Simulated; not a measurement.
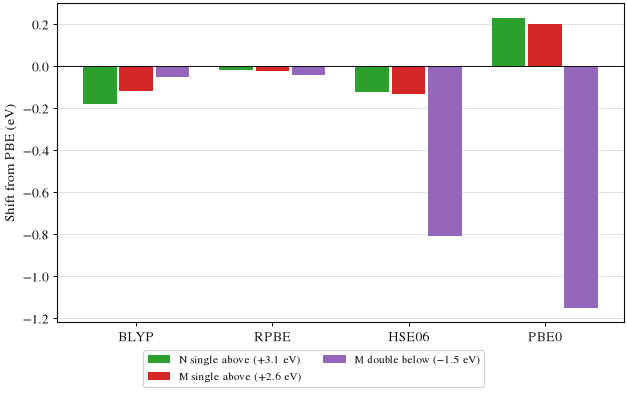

Levels near the Fermi level of Sn, space group I4/mmm, 1 atom in the primitive cell (a = 4.058 Å, c = 3.322 Å (tetragonal axes)), a metal, by five methods on one cell, as shifts from PBE. Each level is counted from the Fermi level of its run and named by k point, degeneracy (spin aside) and side; the legend gives its PBE energy. In reduced coordinates of the cell that was run, N is (0, 0.5, 0) and M is (−0.5, 0.5, 0.5).

Question: Which method departs most from PBE, and how?

Answer: PBE0: it moves N single above by +0.23 eV, M single above by +0.20 eV and M double below by −1.15 eV. Exact exchange pushes filled levels down from the Fermi level and so widens the occupied bands.

| method | N single above (eV) | M single above (eV) | M double below (eV) |
| --- | --- | --- | --- |
| BLYP | 2.96 | 2.48 | −1.54 |
| PBE | 3.14 | 2.60 | −1.49 |
| RPBE | 3.13 | 2.57 | −1.53 |
| HSE06 | 3.02 | 2.46 | −2.30 |
| PBE0 | 3.38 | 2.80 | −2.64 |

Settings. BLYP: built-in PAW, 10×10×10 k mesh, 420 eV cutoff, Fermi-Dirac smearing of 0.05 eV. PBE: built-in PAW, 10×10×10 k mesh, 420 eV cutoff, Gaussian smearing of 0.012 eV. RPBE: built-in PAW, 10×10×10 k mesh, 420 eV cutoff, Fermi-Dirac smearing of 0.05 eV. HSE06: built-in PAW, 6×6×6 k mesh, 420 eV cutoff, Fermi-Dirac smearing of 0.05 eV. PBE0: built-in PAW, 6×6×6 k mesh, 420 eV cutoff, Fermi-Dirac smearing of 0.05 eV. No run carries moments or holds spin-orbit coupling.

Spin-orbit coupling is left out, which matters for Sn. This isn't the form of Sn at room conditions, which is tetragonal (white tin). BLYP, RPBE, HSE06 and PBE0: the PAW data sets were made with another functional. BLYP, PBE and RPBE: the k mesh is thin for a metal, so its Fermi level is uncertain. HSE06 and PBE0: the k mesh is coarse, so the values aren't converged, least of all with exact exchange. PBE0: unscreened exact exchange wrongly thins out the states at the Fermi level of a metal. The meshes or smearings differ, which moves the Fermi levels.

Wall time of the runs: PBE single point, 0.94 s on 2 threads; BLYP band structure, 1.4 s on 2 threads; RPBE band structure, 1.6 s on 2 threads; HSE06 single point, 11 s on one NVIDIA H100 GPU, with 2 threads; PBE0 single point, 13 s on 2 threads. They ran on 2 threads of AMD EPYC 7R13 (Zen 3) or Arm Neoverse V2, plus one NVIDIA H100 GPU for one of the runs. Launch command of the longest: `dft run input.yaml --threads 2 --pin off --max-ram 5632MiB --backend cpu --events-out ev --progress --plain --runs-dir out`. The times give a sense of scale, and aren't a controlled comparison. The hosts were shared with other jobs. The program was a development build.
